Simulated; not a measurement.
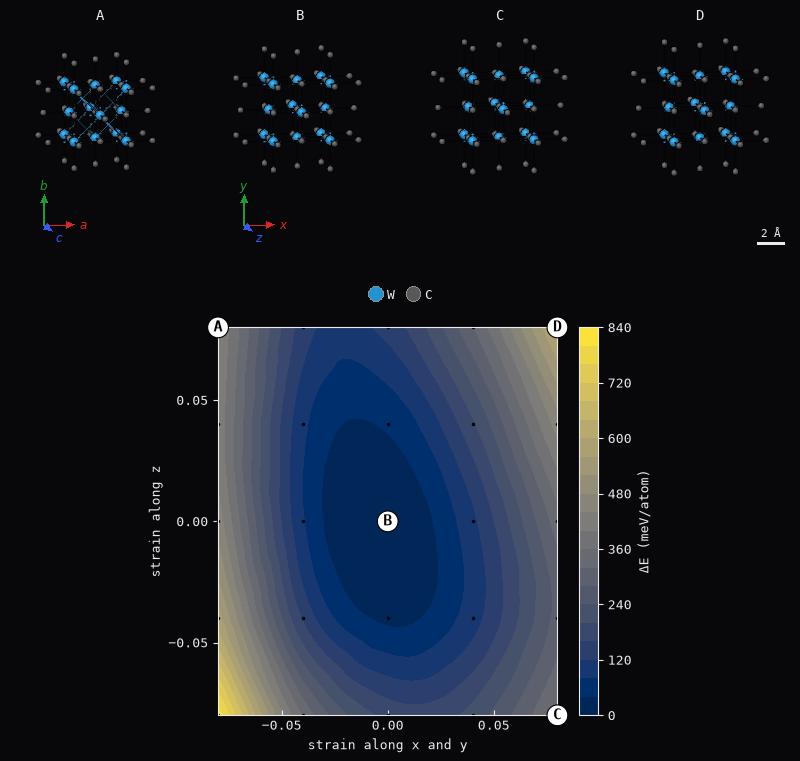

Energy scan for solid WC (Fm-3m), in which the cell is strained equally along x and y and separately along z, with the atoms kept at their fractional coordinates. x, y and z are the Cartesian axes of the input. The map is interpolated between the computed points (dots). The lettered frames are marked on it. A ball-and-stick model of the conventional cell (4 times the calculation's cell), seen along the c axis, with a slight tilt. Lengths and directions refer to the drawn axes.

These are results of an electronic-structure code, DFT r2SCAN, scalar-relativistic, plane waves, PAW, not measurements. (plane-wave cutoff 500 eV; k-point mesh 18 × 18 × 18; occupations gaussian; smearing width 0.15 eV; no spin polarisation). Energies (free energies at the smearing named) are counted from the cell as listed in its source, which wasn't relaxed.

**What does the map show?**

In pairs of (strain along x and y; strain along z): the lowest computed point lies at (0.000, 0.000) (0 meV/atom), the highest at (−0.080, −0.080) (822 meV/atom). The valley is tilted: raising the in-plane strain is made harder by raising the strain along z. Over the ranges scanned the energy rises more along the first axis, the in-plane strain. The pressure runs from −54.9 GPa at (0.080, 0.080) to 148.4 GPa at (−0.080, −0.080). The frames lie at A (−0.080, 0.080): 439 meV/atom, B (0.000, 0.000): 0 meV/atom, C (0.080, −0.080): 368 meV/atom, D (0.080, 0.080): 613 meV/atom.

Cost: 25 of the runs behind this (r2SCAN single point; inputs of 2 atoms) needed 8.4 to 33 s of wall time each (median 20 s), on one thread of Intel Xeon at 2.7 GHz. Launch command: `dft run input.yaml --threads 1 --pin off --max-ram 2560MiB --backend cpu --events-out ev --progress --plain --runs-dir out`. The hosts were shared with other jobs. The program was a development build.
